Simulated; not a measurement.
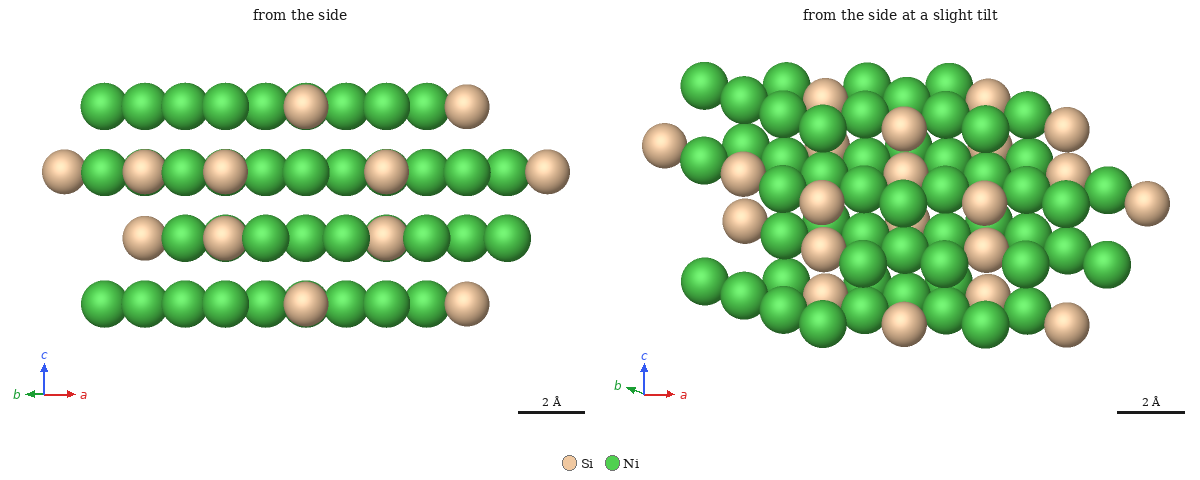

A spheres-only picture of a periodic slab, seen from the side and from the side at a slight tilt. The surface normal points up in side views; the vacuum is left out. 2×2 cells are drawn in the plane, with atoms at the edges repeated.

The cell holds 4 Si, 12 Ni. The slab was cut from bulk SiNi3 (Pm-3m).

With which atoms do the two faces end?

Answer. The top face ends in Ni and Si, the bottom face in Ni and Si. The two faces are alike.

What is the thickness of the slab?

Answer. About 6 Å from the lowest to the highest atom.

Write the layer sequence, upper face first.

Answer. Four planes: SiNi3 / SiNi3 / SiNi3 / SiNi3.

Name the surface by its Miller indices.

Answer. (1 1 1).

Run with an electronic-structure code, DFT PBE+D3(BJ), scalar-relativistic, plane waves, PAW and these settings: plane waves up to 420 eV, a 6×6×1 mesh of k-points, Gaussian smearing of 0.1 eV, no spin polarisation (a spin-restricted run, not always the ground state).

What work functions does the calculation give?

Answer. 5.01 eV at the top and 4.99 eV at the bottom.

The starting point was a structure based on an entry of the Crystallography Open Database, from which, or from its relaxed cell, a slab was cut. The atoms were relaxed in a fixed cell with the program, DFT PBE+D3(BJ), scalar-relativistic, plane waves, PAW, but for eight held in place.

A run of the PBE+D3(BJ) relaxation behind this (16 atoms in its input) took 33 s of wall time on 4 threads of Intel Xeon 6975P-C (Granite Rapids), with a peak memory of 1.7 GiB. Launch command: `dft run input.yaml --threads 4 --pin off --max-ram 10240MiB --backend cpu --events-out ev --progress --plain --runs-dir out`. The host was shared, so the time is rough. The program was a development build.
